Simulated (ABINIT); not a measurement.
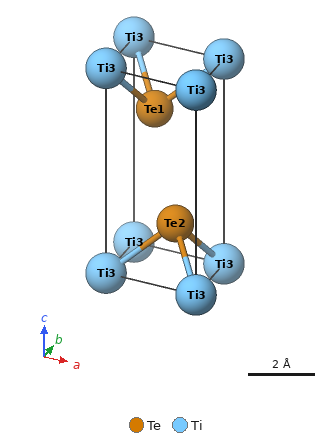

The structure as given in the input (ball-and-stick view of the cell of the calculation, seen slightly off an axis; atoms are numbered from 1 in the order of the input). An atom can appear more than once, as a periodic image.

**TiTe2: geometry relaxation**

TiTe2 (3 atoms in the cell), computed with Kohn-Sham DFT of a periodic cell, PBE with D4, JTH PAW PBE v2.0, no spin polarisation (ABINIT 10.8.3).

The structure derives from an entry of the Crystallography Open Database. The input holds or restrains some coordinates.

**What the program printed**
```
Step          Energy          fmax
BFGS:    0    -2052.156524        0.219758
BFGS:    1    -2052.158192        0.190304
BFGS:    2    -2052.164025        0.160241
BFGS:    3    -2052.164848        0.152317
BFGS:    4    -2052.168095        0.043309
BFGS:    5    -2052.168292        0.034731
BFGS:    6    -2052.168285        0.046051
BFGS:    7    -2052.168314        0.051961
BFGS:    8    -2052.168631        0.053018
BFGS:    9    -2052.168521        0.032165
BFGS:   10    -2052.168790        0.013378
converged True
cell (A) [[3.73673, 0.0, -0.0], [-1.86837, 3.23611, -0.0], [-0.0, -0.0, 6.40741]]
energy -2052.168790 eV
forces (eV/A)
[[ 0.       0.       0.01158]
 [-0.       0.      -0.01158]
 [ 0.       0.       0.     ]]
stress (GPa, Voigt, tension positive) [0.0718 0.0718 0.083  0.     0.     0.    ]
```

**Trajectory as extended XYZ (Å, eV, eV/Å), 11 frames, from step=0 to step=10**
```
3
Lattice="3.7770 0.0000 0.0000 -1.8885 3.2710 0.0000 0.0000 0.0000 6.4980" Properties=species:S:1:pos:R:3:forces:R:3 step=0 energy=-2052.15652
Te    0.0000    2.1807    4.7903    0.0000   0.0000  -0.0176
Te    1.8885    1.0903    1.7077    0.0000   0.0000   0.0176
Ti    0.0000    0.0000    0.0000    0.0000   0.0000   0.0000
3
Lattice="3.7731 0.0000 0.0000 -1.8865 3.2676 0.0000 0.0000 0.0000 6.4930" Properties=species:S:1:pos:R:3:forces:R:3 step=1 energy=-2052.15819
Te    0.0000    2.1784    4.7864    0.0000   0.0000  -0.0389
Te    1.8865    1.0892    1.7066    0.0000   0.0000   0.0389
Ti    0.0000    0.0000    0.0000    0.0000   0.0000   0.0000
3
Lattice="3.7463 0.0000 0.0000 -1.8731 3.2443 0.0000 0.0000 0.0000 6.4607" Properties=species:S:1:pos:R:3:forces:R:3 step=2 energy=-2052.16403
Te    0.0000    2.1629    4.7584    0.0000   0.0000  -0.1612
Te    1.8731    1.0815    1.7023    0.0000   0.0000   0.1612
Ti    0.0000    0.0000    0.0000    0.0000   0.0000   0.0000
3
Lattice="3.7426 0.0000 0.0000 -1.8713 3.2412 0.0000 0.0000 0.0000 6.4576" Properties=species:S:1:pos:R:3:forces:R:3 step=3 energy=-2052.16485
Te    0.0000    2.1608    4.7533    0.0000   0.0000  -0.1533
Te    1.8713    1.0804    1.7043    0.0000   0.0000   0.1533
Ti    0.0000    0.0000    0.0000    0.0000   0.0000   0.0000
3
Lattice="3.7259 0.0000 0.0000 -1.8630 3.2267 0.0000 0.0000 0.0000 6.4463" Properties=species:S:1:pos:R:3:forces:R:3 step=4 energy=-2052.16809
Te    0.0000    2.1512    4.7251    0.0000   0.0000  -0.0367
Te    1.8630    1.0756    1.7212    0.0000   0.0000   0.0367
Ti    0.0000    0.0000    0.0000    0.0000   0.0000   0.0000
3
Lattice="3.7274 0.0000 0.0000 -1.8637 3.2281 0.0000 0.0000 0.0000 6.4475" Properties=species:S:1:pos:R:3:forces:R:3 step=5 energy=-2052.16829
Te    0.0000    2.1520    4.7243    0.0000   0.0000  -0.0115
Te    1.8637    1.0760    1.7232    0.0000   0.0000   0.0115
Ti    0.0000    0.0000    0.0000    0.0000   0.0000   0.0000
3
Lattice="3.7291 0.0000 0.0000 -1.8645 3.2295 0.0000 0.0000 0.0000 6.4471" Properties=species:S:1:pos:R:3:forces:R:3 step=6 energy=-2052.16829
Te    0.0000    2.1530    4.7233    0.0000   0.0000   0.0000
Te    1.8645    1.0765    1.7238    0.0000   0.0000   0.0000
Ti    0.0000    0.0000    0.0000    0.0000   0.0000   0.0000
3
Lattice="3.7308 0.0000 0.0000 -1.8654 3.2310 0.0000 0.0000 0.0000 6.4440" Properties=species:S:1:pos:R:3:forces:R:3 step=7 energy=-2052.16831
Te    0.0000    2.1540    4.7201    0.0000   0.0000   0.0091
Te    1.8654    1.0770    1.7238    0.0000   0.0000  -0.0091
Ti    0.0000    0.0000    0.0000    0.0000   0.0000   0.0000
3
Lattice="3.7339 0.0000 0.0000 -1.8670 3.2337 0.0000 0.0000 0.0000 6.4331" Properties=species:S:1:pos:R:3:forces:R:3 step=8 energy=-2052.16863
Te    0.0000    2.1558    4.7102    0.0000   0.0000   0.0191
Te    1.8670    1.0779    1.7229    0.0000   0.0000  -0.0191
Ti    0.0000    0.0000    0.0000    0.0000   0.0000   0.0000
3
Lattice="3.7371 0.0000 0.0000 -1.8685 3.2364 0.0000 0.0000 0.0000 6.4132" Properties=species:S:1:pos:R:3:forces:R:3 step=9 energy=-2052.16852
Te    0.0000    2.1576    4.6926    0.0000   0.0000   0.0229
Te    1.8685    1.0788    1.7206    0.0000   0.0000  -0.0229
Ti    0.0000    0.0000    0.0000    0.0000   0.0000   0.0000
3
Lattice="3.7367 0.0000 0.0000 -1.8684 3.2361 0.0000 0.0000 0.0000 6.4074" Properties=species:S:1:pos:R:3:forces:R:3 step=10 energy=-2052.16879
Te    0.0000    2.1574    4.6883    0.0000   0.0000   0.0116
Te    1.8684    1.0787    1.7192    0.0000   0.0000  -0.0116
Ti    0.0000    0.0000    0.0000    0.0000   0.0000   0.0000
```

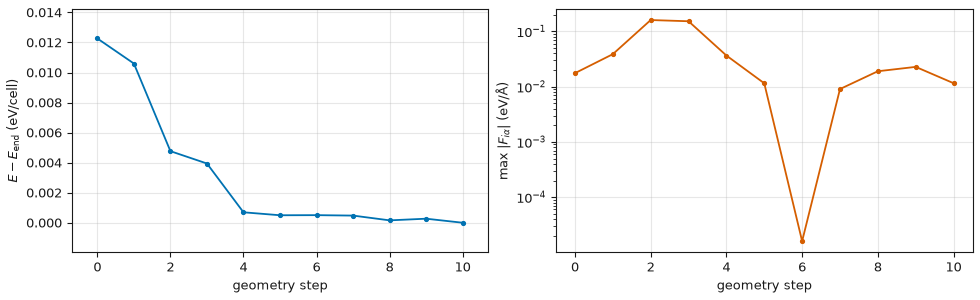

Progress of the restrained relaxation, step by step (steps are counted from 0).

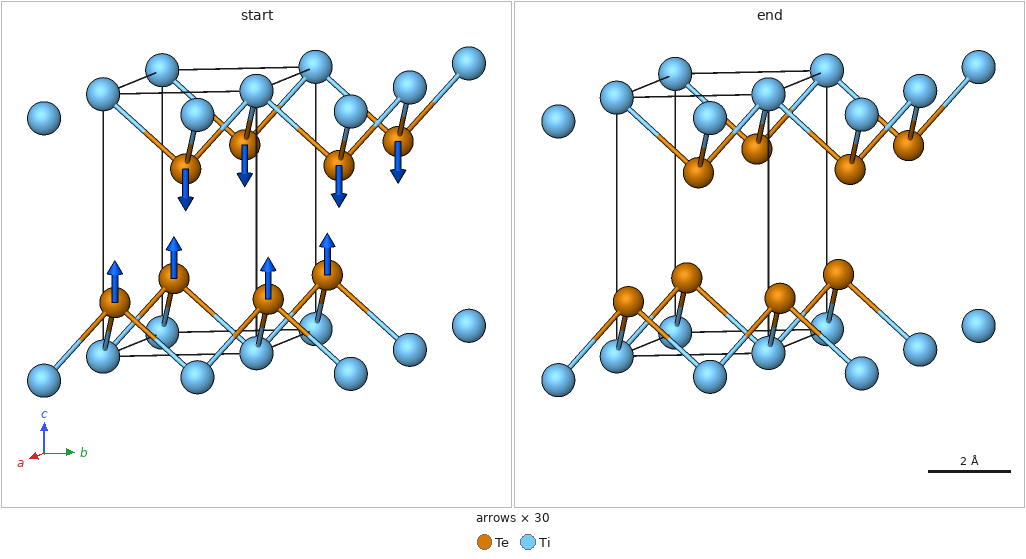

Before (left) and after (right) the restrained relaxation, at one scale (ball-and-stick view of the cell of the calculation, repeated 2 × 2 × 1, seen slightly off an axis). The blue arrows give the displacements (without the part carried along by the change of the cell), magnified 30 times. After 10 geometry steps the energy has fallen by 12.3 meV per cell of the calculation. The largest force component goes from 0.018 to 0.012 eV/Å. The largest moves relative to the cell, 0.035 Å, are those of Te1 and Te2. Ti stays in place. The drawn cell changes as follows: a = b 3.777 → 3.737 Å (−1.1 %), c 6.498 → 6.407 Å (−1.4 %); the volume changes by −3.5 %. Among the contacts that change: Te1–Ti3 2.770 → 2.759 Å. The space group stays P-3m1 (No. 164). (Atoms are counted from 1 in the order of the input.)

The run was set up as follows.

**The input**
```python
import json, os
import numpy as np
from ase.constraints import FixSymmetry
from ase.optimize import BFGS
from ase.filters import FrechetCellFilter
from ase.units import GPa
from ase.calculators.mixing import SumCalculator
from dftd4.ase import DFTD4
from ase.calculators.abinit import Abinit, AbinitProfile
from ase import Atoms

atoms = Atoms(['Te', 'Te', 'Ti'],
              cell=[[3.777, 0.0, 0.0], [-1.8885, 3.2709779501, 0.0], [0.0, 0.0, 6.498]],
              scaled_positions=[[0.3333333333, 0.6666666667, 0.7372], [0.6666666667, 0.3333333333, 0.2628], [0.0, 0.0, 0.0]],
              pbc=True)

profile = AbinitProfile(command='abinit', pp_paths=[os.path.abspath('pseudos')])
params = dict(
    pps='pawxml', xc='PBE',
    chksymtnons=0,
    tolsym=1e-05,
    ecut=408.1708,
    pawecutdg=816.3416,
    pawxcdev=0,
    kptopt=1,
    ngkpt=[8, 8, 4],
    nshiftk=1,
    shiftk=[0.0, 0.0, 0.0],
    ixc=11,
    nband=16,
    occopt=3,
    tsmear=0.05,
    nstep=100,
    tolvrs=1e-09,
    prtwf=0,
    prtden=0,
    ecutsm=0.5,
)

atoms.calc = SumCalculator([Abinit(profile=profile, directory='run', **params), DFTD4(method='pbe')])
atoms.set_constraint(FixSymmetry(atoms, symprec=1e-4))
opt = BFGS(FrechetCellFilter(atoms), trajectory='opt.traj')
converged = opt.run(fmax=0.03, steps=30)
print('converged', converged)
print('cell (A)', np.round(atoms.cell[:], 5).tolist())
energy = atoms.get_potential_energy()
forces = atoms.get_forces()
stress = atoms.get_stress()
print(f'energy {energy:.6f} eV')
print('forces (eV/A)')
print(np.round(forces, 5))
print('stress (GPa, Voigt, tension positive)', np.round(stress / GPa, 4))
json.dump(dict(energy=energy, forces=forces.tolist(), stress=stress.tolist(), cell=atoms.cell.tolist(), frac=atoms.get_scaled_positions(wrap=False).tolist()), open('results.json', 'w'))
```

**File abinit.in**
```
chksymtnons 0
ecut 408.1708 eV
ecutsm 0.5
ixc 11
kptopt 1
natom 3
nband 16
ngkpt
8 8 4
nshiftk 1
nsppol 1
nstep 100
occopt 3
pawecutdg 816.3416 eV
pawxcdev 0
prtden 0
prtwf 0
shiftk
0.0 0.0 0.0
tolsym 1e-05
tolvrs 1e-09
tsmear 0.05 eV
#Definition of the unit cell
acell
1.00000000000000 1.00000000000000 1.00000000000000 Angstrom
rprim
3.73673463619845 0.00000000000000 -0.00000000000000
-1.86836731809922 3.23610712214906 -0.00000000000000
-0.00000000000000 -0.00000000000000 6.40740791378482
chkprim 0 # Allow non-primitive cells
#Definition of the atom types
ntypat 2
znucl 22 52
#Enumerate different atomic species
typat
 2 2 1
pseudos "./pseudos/Ti.GGA_PBE-JTH.xml,
./pseudos/Te.GGA_PBE-JTH.xml"
#Definition of the atoms
xcart
-0.00000000035307 4.07690411669186 8.85951951023734
3.53070253331891 2.03845205844786 3.24872662333613
-0.00000000035307 0.00000000020385 -0.00000000000000
chkexit 1 # abinit.exit file in the running directory terminates after the current SCF
```

Launched with:
```bash
python run.py
```

**Results in brief**

- outcome: converged under the restraints of the input
- space group (tolerance 0.01 Å): P-3m1 (164)
- electrons treated: 24
- free energy: −2052.1687 eV
- dispersion energy: −1.2979 eV
- gap on the k-point mesh: none (metallic)
- pressure: −0.08 GPa
- final volume: 77.48 Å³
- largest force (length of the vector) at the end, held atoms and coordinates included: 0.012 eV/Å
- final cell: a = 3.737 Å, b = 3.737 Å, c = 6.407 Å, α = 90.00°, β = 90.00°, γ = 120.00°
- hardware: 1 thread of AMD EPYC 7571, 176 GiB of memory available, shared host
- wall time: 13 min
- peak memory: 0.13 GiB
